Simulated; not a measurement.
## Electronic structure of GaN in real space

Input file:

```
crystal:
  lattice:
    - [0.0, 2.2230441631, 2.2230441631]
    - [2.2230441631, 0.0, 2.2230441631]
    - [2.2230441631, 2.2230441631, 0.0]
  atoms:
    - { symbol: Ga, position: [0.0, 0.0, 0.0] }
    - { symbol: "N", position: [0.25, 0.25, 0.25] }
hamiltonian:
  xc: b3lyp5
  pseudopotentials: { kind: paw }
kpoints:
  mp_grid: { grid: [5, 5, 5] }
scf:
  occupations: { method: fermi_dirac, width: 0.05 }
output:
  forces: true
  stress: true
  eigenvalues: true
  write_density: true
  write_potential: true
  elf: true
  volumetric_format: npy
```

Launched as:

```sh
dft run input.yaml --threads 2 --pin off --max-ram 5632MiB --backend cpu --events-out ev --progress --plain --runs-dir out
```

Below, planes, directions and counts refer to the conventional cell (a = 4.45 Å, b = 4.45 Å, c = 4.45 Å, α = 90.00°, β = 90.00°, γ = 90.00°).

Space group F-43m; a cell that goes back to a database of computed crystals (as listed there, or changed since), not necessarily the ambient phase; computed pressure about 13 GPa in this cell.

Level of theory: Kohn-Sham DFT of a periodic cell, B3LYP5, built-in PAW.

In a PAW calculation such maps are meaningful between the atoms, not at the nuclei.

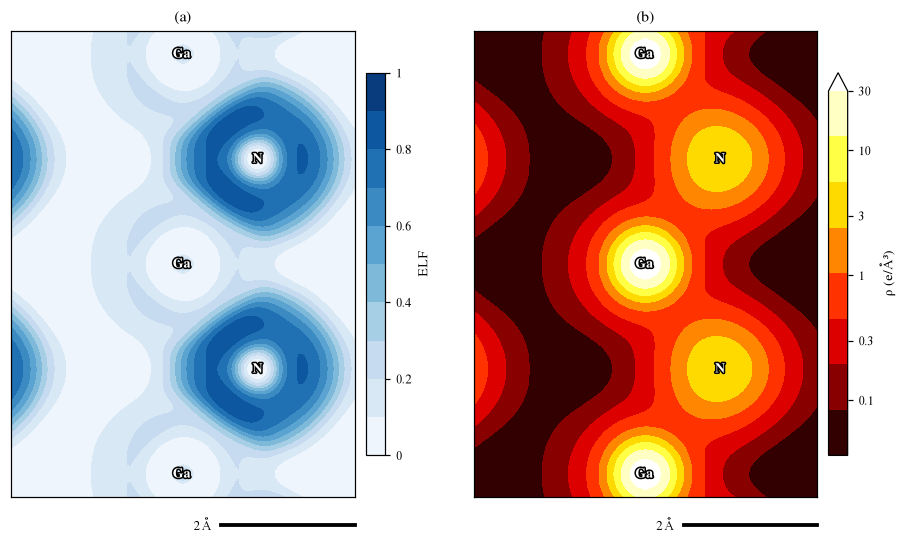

Figure 1. (a) ELF; (b) valence charge density (pseudo) on the (101) plane of the conventional cell.

Q: What do the fields say about this system?

A:
- Atoms in the plane: Ga and N.
- Ga–N (1.93 Å): ρ is about 0.78 e/Å³ halfway; the ELF peaks at about 0.85 in the valence shell of N, 0.7 Å from its nucleus, and is about 0.50 at the midpoint.
- Between the atoms the lowest density in this plane is 0.04 e/Å³.

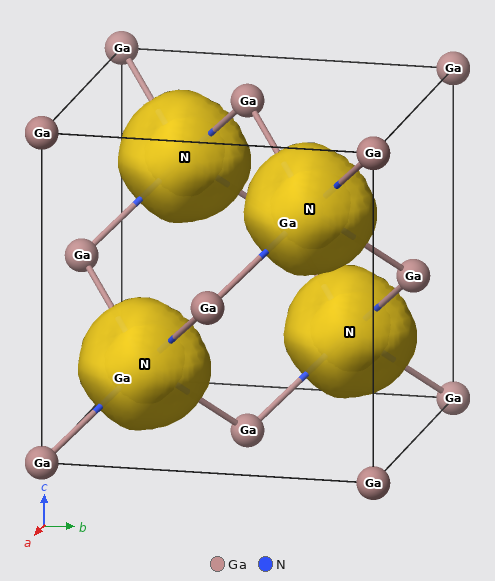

Figure 2. Isosurface of the ELF at 0.75 (yellow), seen slightly off an axis. Core shells and regions of very low density are left out. Sticks mark near contacts.

Q: Where are the electrons localised?

A: At this value the surface marks out four regions wrapped around N (the valence shell of each), counted in one cell of 8 atoms. Regions shared between cells count once.

Q: Metal or insulator at this level of theory?

A: It is gapped, with a Kohn–Sham gap of 3.7 eV on the k-point mesh, an upper bound to the gap of this method.

Timing: the B3LYP5 single point behind this (2 atoms in its input) took 6.9 s (wall time) on 2 threads of AMD EPYC 7B13 (Zen 3), with a peak memory of 0.68 GiB. The host was shared with other jobs. The program was a development build.
